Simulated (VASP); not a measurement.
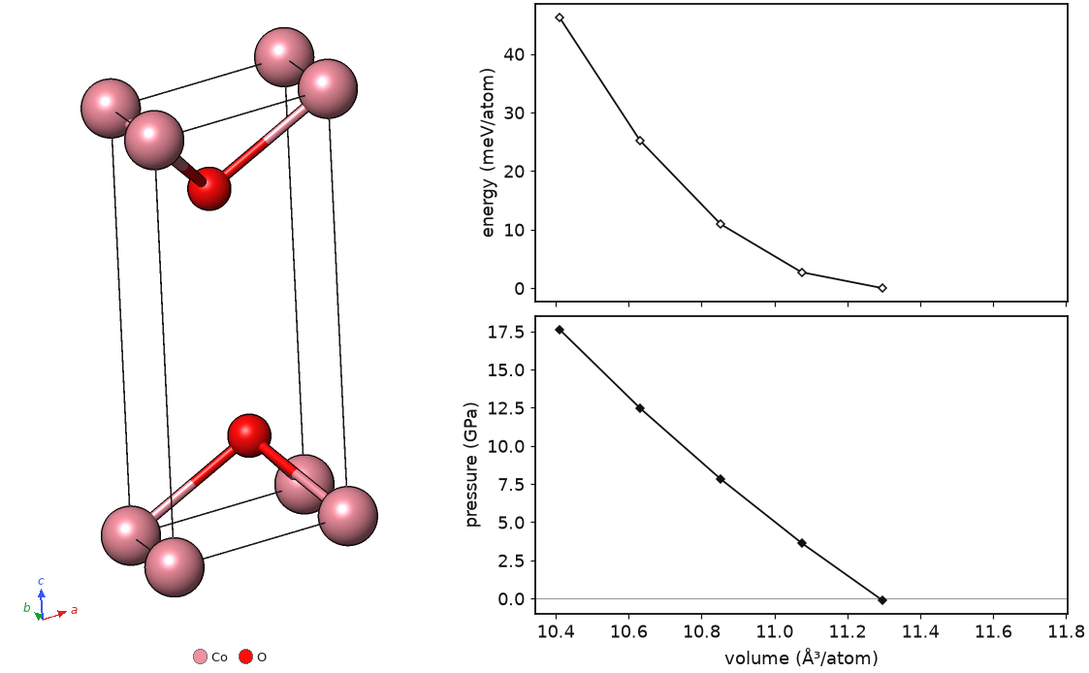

The figure shows the energy and pressure against volume for CoO₂, space group P-1 (No. 2). The conventional cell is drawn beside the plot.

Cell as given: a = 2.737 Å, b = 2.820 Å, c = 5.154 Å, α = 75.28°, β = 75.09°, γ = 60.98°; 3 atoms.

How it was computed, with VASP 6.6.1: plane-wave DFT, collinear spins; energies at scaled volumes of the given cell, shape and fractions fixed, counted from the fit's minimum, third-order Birch-Murnaghan fit. Level: PBE, collinear spin.

k mesh 11×11×6; occupations Fermi–Dirac; smearing width 0.05 eV; potentials VASP PAW PBE potentials, recommended; wave cutoff 520 eV.

The points at volume 11.52 Å³/atom and 11.74 Å³/atom are left out of the plot. What values does the calculation give there?

```
volume (Å³/atom)  energy (meV/atom)  pressure (GPa)
           11.52               2.23           -3.47
           11.74               8.87           -6.49
```

Note: the atomic fractions, and in a volume scan the shape, are frozen while scaling, which makes layered, chain and framework solids too stiff.

Wall times with 3 atoms in the input: PBE single point, 6.4 min; PBE equation of state (7 runs), 4.8 to 45 min each. They ran on one MPI rank of Intel Xeon Platinum 8559C (Emerald Rapids). Launch command: `mpirun -np 1 vasp_std > vasp.out`. Each time covers all that its run computed. The hosts were shared with other jobs, which can slow a run.
